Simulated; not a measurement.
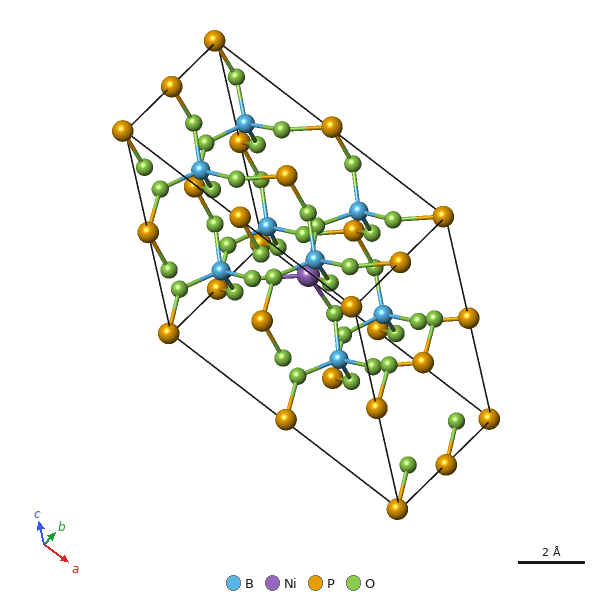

The crystal in a ball-and-stick representation, seen slightly off an axis. The supercell is drawn as a box. The host is BPO4, in a cell of 48 sites, and the cell is neutral.

### Where does the cell differ from the host, and how?

Nickel on a phosphorus site (a substitutional impurity). It is bonded to four O in a distorted tetrahedral arrangement at about 1.7 Å.

The calculation used DFT PBE, scalar-relativistic, plane waves, PAW, with a 420 eV plane-wave basis, Brillouin-zone sampling on a 2×2×2 mesh, Gaussian smearing of 0.01 eV, collinear spins.

### Is the defect spin-polarised?

Yes, a net moment of 1.0 μB per cell in this solution.

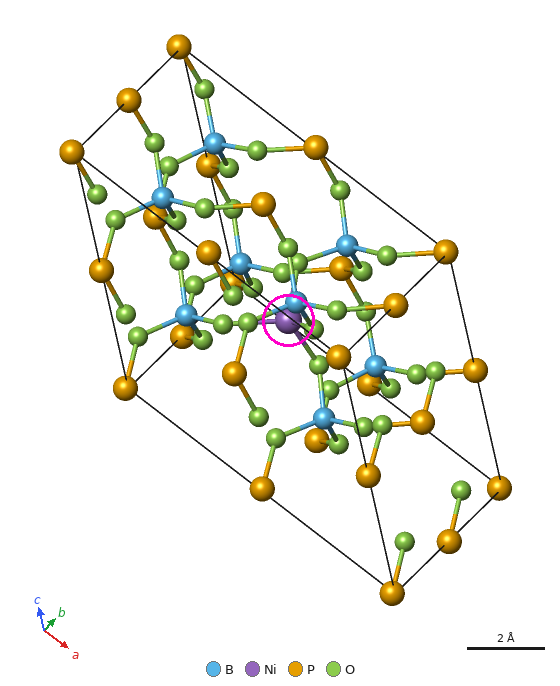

The same cell with a ring at the defect's site.

The atoms were relaxed in the host's cell with DFT PBE, scalar-relativistic, plane waves, PAW.

Timing: the PBE relaxation behind this (48 atoms in its input) took 3.6 min on 4 threads of Arm Neoverse V1, with a peak memory of 2.2 GiB. The machine was shared, so the time is rough. The program was a development build.
